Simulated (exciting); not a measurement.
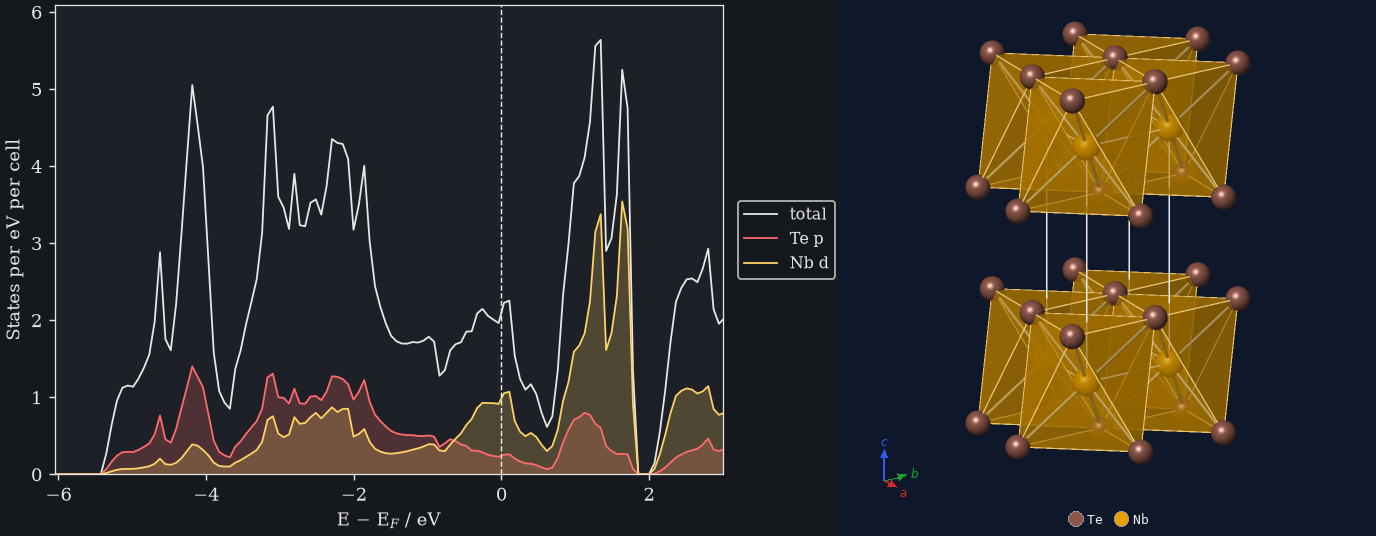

Density of states, beside the structure. Energies are counted from the Fermi level. The partial curves are projected inside the muffin-tin spheres; the rest of the total lies in parts that aren't drawn and between the spheres.

This input was run:

run_exciting.py:
```python
import subprocess
import xml.etree.ElementTree as ET
from ase.io import read
from ase.units import Bohr

atoms = read("NbTe2.xyz")
rmt = {'Te': 2.3, 'Nb': 2.3}  # bohr
tasks = """
<groundstate do="fromscratch" ngridk="8 8 4" rgkmax="8" gmaxvr="14" lmaxapw="10" lmaxmat="10" lmaxvr="8" xctype="LDA_PW" stype="Gaussian" swidth="0.00367493" nempty="16" ValenceRelativity="iora*" epsengy="1e-05" epspot="1e-05" maxscl="60" outputlevel="high"/>
<properties>
  <dos nwdos="300" winddos="-0.4 0.4" inttype="tetra" ngrdos="100" nsmdos="0" lmirep="true"/>
  <DFTD2/>
</properties>
"""

root = ET.Element("input")
ET.SubElement(root, "title").text = "NbTe2"
structure = ET.SubElement(root, "structure", speciespath="./", tshift="false")
crystal = ET.SubElement(structure, "crystal", scale="1.0")
for vector in atoms.cell / Bohr:
    ET.SubElement(crystal, "basevect").text = " ".join(f"{x:.12f}" for x in vector)
symbols = atoms.get_chemical_symbols()
for element in dict.fromkeys(symbols):
    species = ET.SubElement(structure, "species", speciesfile=element + ".xml", rmt=str(rmt[element]))
    for symbol, position in zip(symbols, atoms.get_scaled_positions(wrap=False)):
        if symbol == element:
            ET.SubElement(species, "atom", coord=" ".join(f"{x:.12f}" for x in position))
root.extend(ET.fromstring("<tasks>" + tasks + "</tasks>"))
ET.indent(root)
ET.ElementTree(root).write("input.xml")
subprocess.run(["exciting_smp"], check=True)
```

NbTe2.xyz:
```
3
Lattice="3.7204640793 0.0000000000 0.0000000000 -1.8602320396 3.2220164065 0.0000000000 0.0000000000 0.0000000000 7.1482664684" Properties=species:S:1:pos:R:3 pbc="T T T"
Te    -0.0000000002      2.1480109378      1.8182886009
Te     1.8602320399      1.0740054687      5.3299778675
Nb     0.0000000000      0.0000000000      0.0000000000
```

System: CdI2-type NbTe2, space group P-3m1 (No. 164), 3 atoms in the cell.

Level of theory: LDA with D2 dispersion, all-electron LAPW+lo, shipped species files, valence relativity iora*, no spin polarisation, no spin-orbit coupling, 8×8×4 k mesh in the self-consistent step, Gaussian smearing of 0.1 eV; code exciting sodium.

What is the density of states at the Fermi level?

Answer. It is a metal. The density of states at the Fermi level is about 2 per eV and cell (mean within 0.25 eV), or 0.67 per atom.

What carries the states at the Fermi level?

Answer. By projected weight, the states within 0.3 eV of the Fermi level are Nb d (75 %) and Te p (20 %).

The density of states comes from the program's own step for it, whose mesh and broadening can differ from those of the self-consistent step. Spin-orbit coupling is left out, which matters for Te and Nb. Most measured crystals of this composition in the Crystallography Open Database have another space group (No. 12).

Run time: the exciting run behind this (3 atoms in its input) took 4 min of wall time on one thread of Arm Neoverse V1. The host was shared with other jobs.
